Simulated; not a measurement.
Consider TiZn.

```
Zn Ti
1.0
     3.12375    0.00000    0.00000
     0.00000    3.12375    0.00000
     0.00000    0.00000    3.15499
Zn Ti
1 1
Direct
  0.00000 0.00000 0.00000
  0.50000 0.50000 0.50000
```

Space group P4/mmm; a cell that goes back to a database of computed crystals (as listed there, or changed since), not necessarily the ambient phase.

All numbers below come from Kohn-Sham DFT of a periodic cell, PBE, built-in PAW.

What can the converged valence pseudo-density and electron localisation function tell about the bonding?

Answer. Ti–Zn (2.71 Å): the density is about 0.21 e/Å³ at the midpoint; the ELF is about 0.25 at the midpoint; no localised pair shows between them.

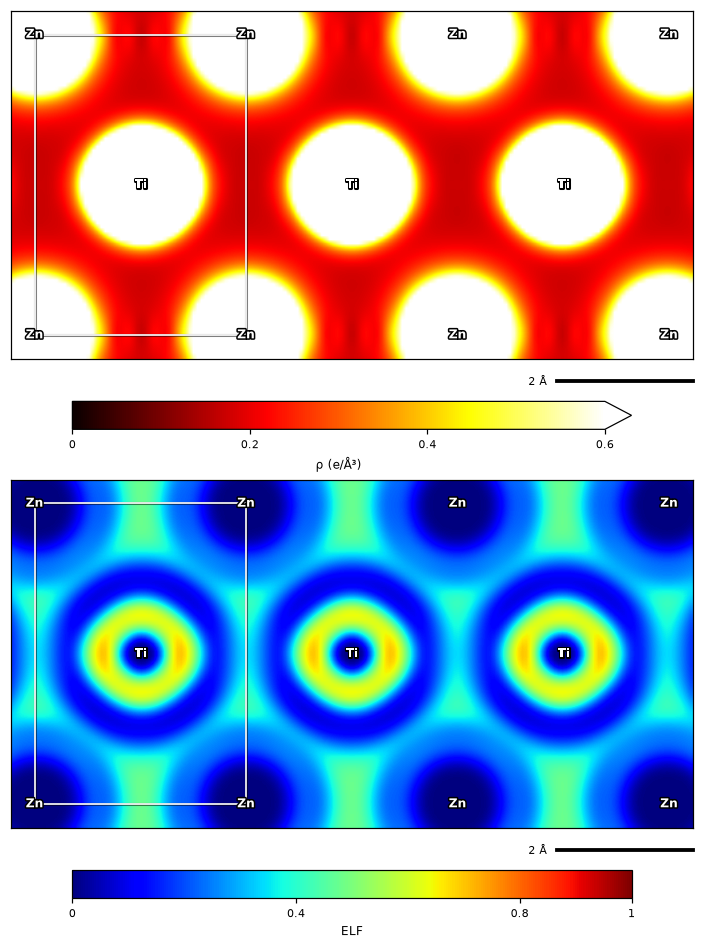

Computed valence pseudo-density and electron localisation function on the (011) plane of the conventional cell, in this order. 

The density is the valence pseudo-density of a PAW calculation; it isn't the true density close to the nuclei.

Cost: the PBE single point behind this (2 atoms in its input) needed 1.5 s of wall time on 2 threads of Arm Neoverse V2, with a peak memory of 0.33 GiB. The host was shared, and the program was a development build.
